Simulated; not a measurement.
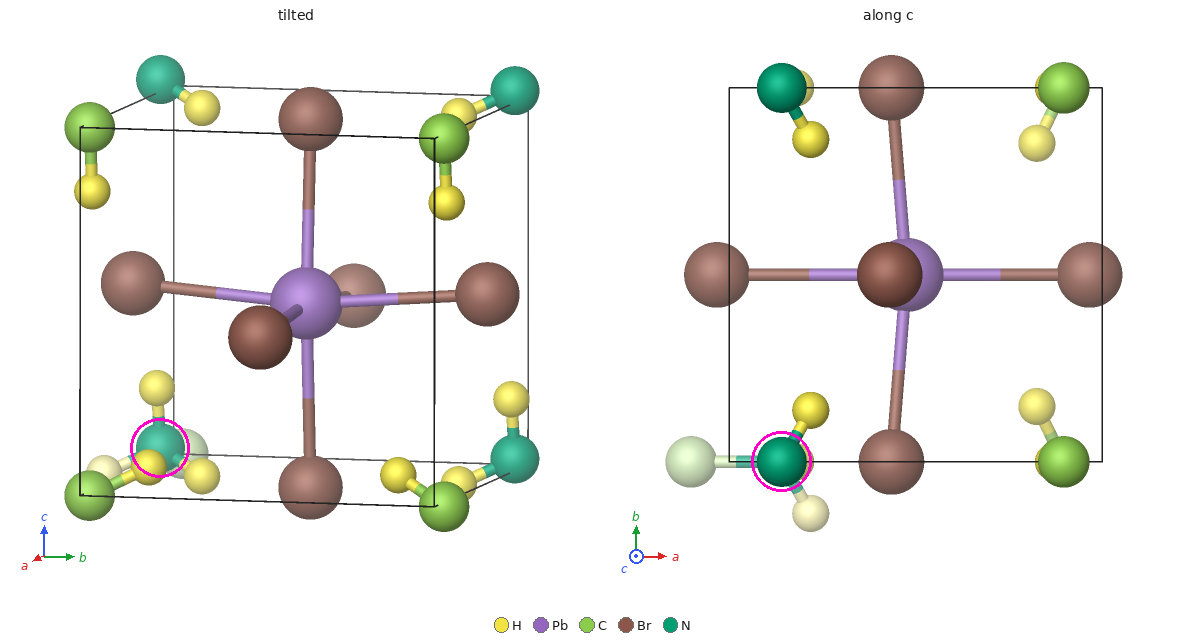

Drawn in the ball-and-stick manner and seen slightly off an axis and along the c axis. The conventional unit cell is drawn as a box. The neighbours of the ringed atom that lie outside the box are added in fainter colours.

Lattice parameters: a = 6.04 Å, b = 6.06 Å, c = 6.13 Å, α = 90.00°, β = 90.07°, γ = 90.00°.

Q: Read off the composition.

A: H₆PbCBr₃N. The cell holds 6 H, 1 Pb, 1 C, 3 Br, 1 N, counting shared atoms by their share.

Q: Describe the circled atom and its bonds.

A: It is the only nitrogen atom in the cell, bonded to three H and one C in a distorted tetrahedral arrangement (about 1.0 Å to H, 1.5 Å to C).

Q: Determine the space group.

A: Pm (No. 6).

Q: Give the coordination environment of Pb.

A: Each Pb has six Br in a distorted octahedral arrangement at about 3.0 to 3.1 Å.

The cell started as a structure listed in the Materials Project. Earlier steps of the study may have refined or changed the cell and positions. An electronic-structure calculation with the program was run on it.

Run time: the PBEsol single point behind this (12 atoms in its input) took 9.7 s of wall time on 4 threads of Intel Xeon Platinum 8259CL (Skylake/Cascade Lake), with a peak memory of 0.66 GiB. The host was shared with other jobs. The program was a development build.
